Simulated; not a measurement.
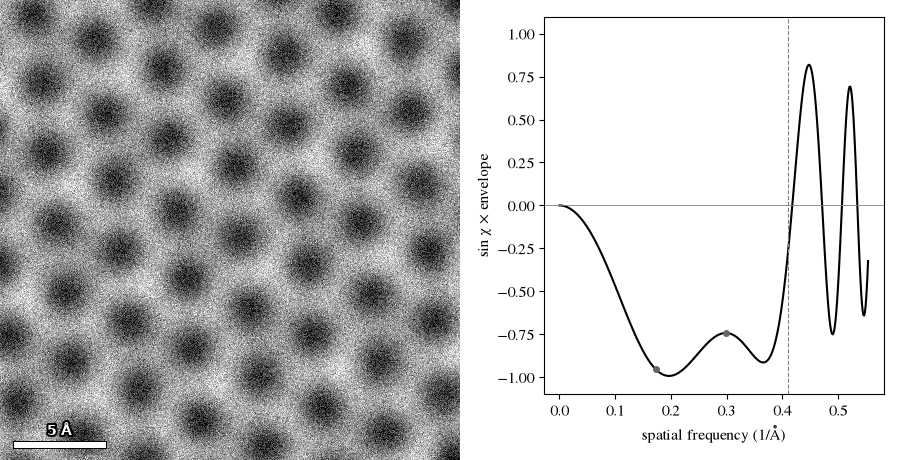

Phase-contrast TEM-like image of Hg₃S₂F₂ (I2_13, No. 199) along [111]. Simulated in the weak-phase-object approximation with neutral-atom potentials: 200 kV, Cs = 1.20 mm, defocus −658 Å (negative is underfocus), defocus spread 40 Å, aperture 0.41 1/Å. Shot noise was added. Structure used: the geometry relaxed with DFT, PAW plane waves, r2scan.

The plot gives the contrast transfer function, the aperture (dashed) and the crystal's spatial frequencies that carry visible contrast (dots).

Q: What point resolution do these settings give, and which lattice spacings pass?

A: About 2.4 Å (0.66 |Cs|^(1/4) λ^(3/4) with λ = 0.0251 Å). The spacings that carry visible contrast are {110} at 5.79 Å, {211} at 3.34 Å. Columns 0.83 Å apart are closer than that and merge.

Q: Do the atom columns appear dark or bright, and why?

A: Dark. With positive Cs and underfocus sin χ is negative over the pass band, so the strongest columns (Hg) come out darker than the background.

The run behind this (14 atoms in its input) needed 6.7 min of wall time on 2 threads of Arm Neoverse V1. The command was `dft run input.yaml --threads 2 --pin off --max-ram 3584MiB --backend cpu --events-out ev --progress --plain --runs-dir out`. The host was shared with other jobs. The program was a development build.
